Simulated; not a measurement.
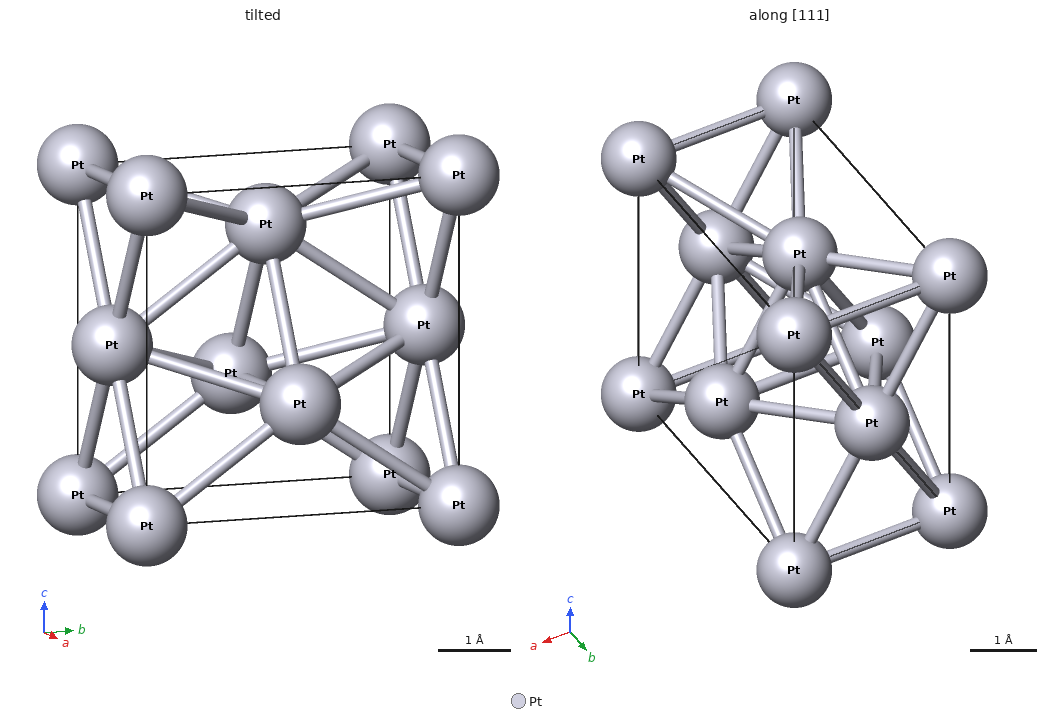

The image is a ball-and-stick drawing of a crystal, viewed slightly off an axis and along [111]. The edges of the unit cell are marked. Cell: a = 2.725 Å, b = 4.707 Å, c = 4.720 Å, α = 90.00°, β = 90.00°, γ = 90.00°.

Explain the picture.

- The element is platinum.
- Strictly the space group is P2_1/m (No. 11, within 0.01 Å). It is a distorted form of a primitive hexagonal structure, space group P6_3/mmc (No. 194) within 0.25 Å: hexagonal close-packed (Mg type).
- The cell holds four atoms.
- Pt is linked to twelve Pt in an anticuboctahedral arrangement at about 2.7 to 2.9 Å.
- The bonds build a three-dimensional framework.

The model was built from a structure listed in the Materials Project. The cell was then strained or its atoms displaced on purpose. A calculation with the program used it as input.

Cost: the PBEsol single point behind this (4 atoms in its input) took 18 s of wall time on 2 threads of AMD EPYC 9R45 (Zen 5), with a peak memory of 2.1 GiB. The host was shared, so the time is rough. The program was a development build.
